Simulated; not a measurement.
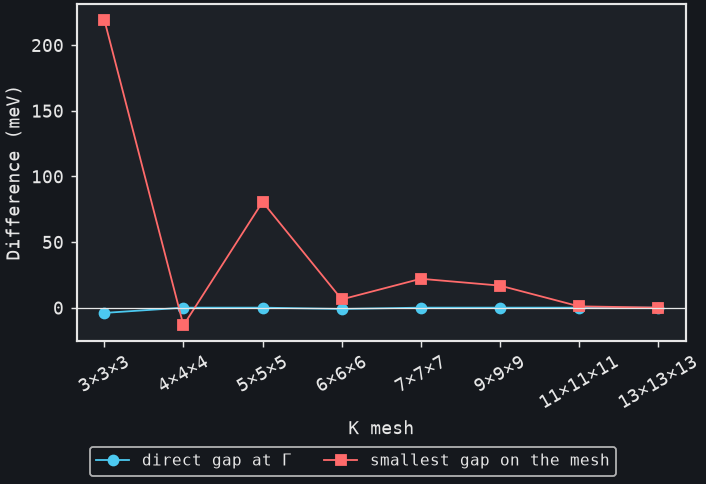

Gaps of fluorite-type PbF₂, space group Fm-3m (No. 225), 3 atoms in the primitive cell (cubic a = 5.927 Å) as the k mesh is raised, all else fixed. The plot shows differences from the last run. The cell is at −5 GPa in LDA. Method: LDA, PseudoDojo standard (LDA files), no spin polarisation, no spin-orbit coupling, 1143 eV cutoff, Methfessel-Paxton smearing of 0.1 eV.

### Which k mesh is enough for 10 meV?

The direct gap at Γ stays within 10 meV of the last run throughout. The smallest gap on the mesh also hangs on how near the points fall to the band edges: over the last three meshes it lies between 4.281 and 4.298 eV, so it isn't settled to 10 meV.

```
  k mesh  direct gap at Γ (eV)  smallest gap on the mesh (eV)
   3×3×3                 8.564                          4.500
   4×4×4                 8.568                          4.267
   5×5×5                 8.568                          4.361
   6×6×6                 8.567                          4.287
   7×7×7                 8.568                          4.303
   9×9×9                 8.568                          4.298
11×11×11                 8.568                          4.282
13×13×13                 8.568                          4.281
```

Spin-orbit coupling is left out, which matters for Pb.

Run times: 8 timed runs behind this needed 0.49 to 6.1 s of wall time each (median 1.5 s), on 2 threads of Arm Neoverse V1. Launch command: `dft run input.yaml --threads 2 --pin off --max-ram 5632MiB --backend cpu --events-out ev --progress --plain --runs-dir out`. The hosts were shared with other jobs. The program was a development build.
